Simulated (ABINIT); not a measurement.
Input of the run:

```
# Datasets: ground state, then fixed potential
ndtset 2

# Pseudopotentials
pp_dirpath "./"
pseudos "Ga.GGA_PBE-JTH.xml, Al.GGA_PBE-JTH.xml, N.GGA_PBE-JTH.xml"

# Structure
acell 5.9437227819 5.9437227817 9.631733236
rprim
     1.0000000000     0.0000000000     0.0000000000
    -0.5000000000     0.8660254038     0.0000000000
     0.0000000000     0.0000000000     1.0000000000
ntypat 3
znucl 31 13 7
natom 4
typat 1 2 3 3
xred
     0.6666666667     0.3333333333     0.4971742100
     0.0000000000     0.0000000000     0.9992637700
     0.0000000000     0.0000000000     0.6281583900
     0.6666666667     0.3333333333     0.1118036400

# Plane-wave basis
ecut 26.0
pawecutdg 48.0
pawxcdev 0

# Exchange and correlation
ixc -116133

# Bands and occupations
occopt 3
tsmear 0.05 eV

# SCF cycle
nstep 100

# Output
iomode 3
prtwf 0
prteig 0
prtebands 0
prtden1 1
prtvha1 1
prtvclmb1 1
prtpot1 1

# Dataset 1
kptopt1 1
ngkpt1 10 10 5
nshiftk1 1
shiftk1 0.0 0.0 0.0
nband1 17
tolvrs1 1.0e-9

# Dataset 2: bands along G-M-K-G-A-L-H-A
iscf2 -2
getden2 1
nband2 23
nbdbuf2 4
tolwfr2 1.0e-11
kptopt2 -7
ndivsm2 6
prteig2 1
prtvol2 -3
kptbounds2
     0.0000000000     0.0000000000     0.0000000000
     0.5000000000     0.0000000000     0.0000000000
     0.3333333333     0.3333333333     0.0000000000
     0.0000000000     0.0000000000     0.0000000000
     0.0000000000     0.0000000000     0.5000000000
     0.5000000000     0.0000000000     0.5000000000
     0.3333333333     0.3333333333     0.5000000000
     0.0000000000     0.0000000000     0.5000000000
```

System: AlGaN$_{2}$, space group P3m1, 4 atoms in the cell.

Computed with ABINIT 10.8.3 (patched build): PBEsol, JTH PAW PBE v2.0, no spin polarisation, no spin-orbit coupling, 10×10×5 k mesh, 707 eV cutoff.

Predict the main features of the band structure. The path is Γ–M–K–Γ–A–L–H–A.

The material is gapped. The gap along this path is 2.81 eV and direct: both edges lie at Γ. Two bands meet at the valence-band top at Γ: it is doubly degenerate (spin aside). The next level lies only 0.12 eV lower. The direct gaps are 5.06 eV at A, 5.86 eV at L and 5.97 eV at M.

The PAW data sets were made with another functional. LDA, GGA and most meta-GGA functionals understate gaps. The cell comes from a database of computed structures, and whether it is the stable form of this composition wasn't checked.

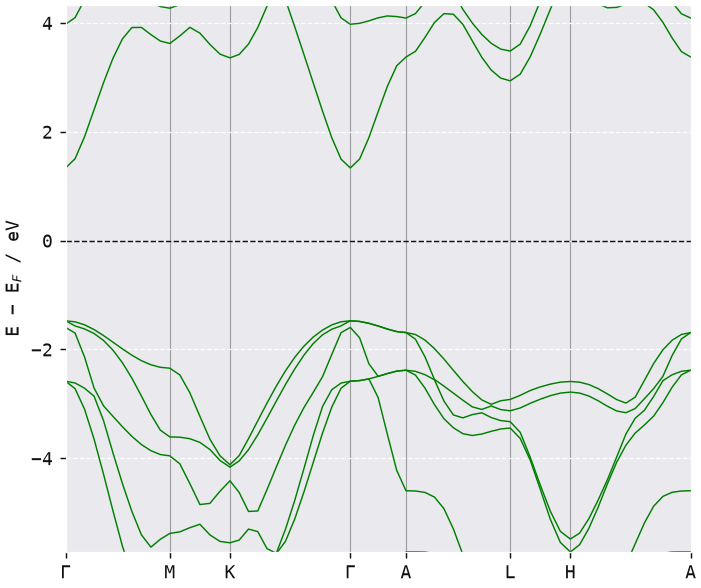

Band structure. Energies are counted from the Fermi level. The path runs straight from each named point to the next.

Run time: the PBEsol band structure behind this (4 atoms in its input) took 1.8 min on one thread of Arm Neoverse V2. Command: `abinit run.abi > log 2>&1`. The host was shared, so the time is rough.
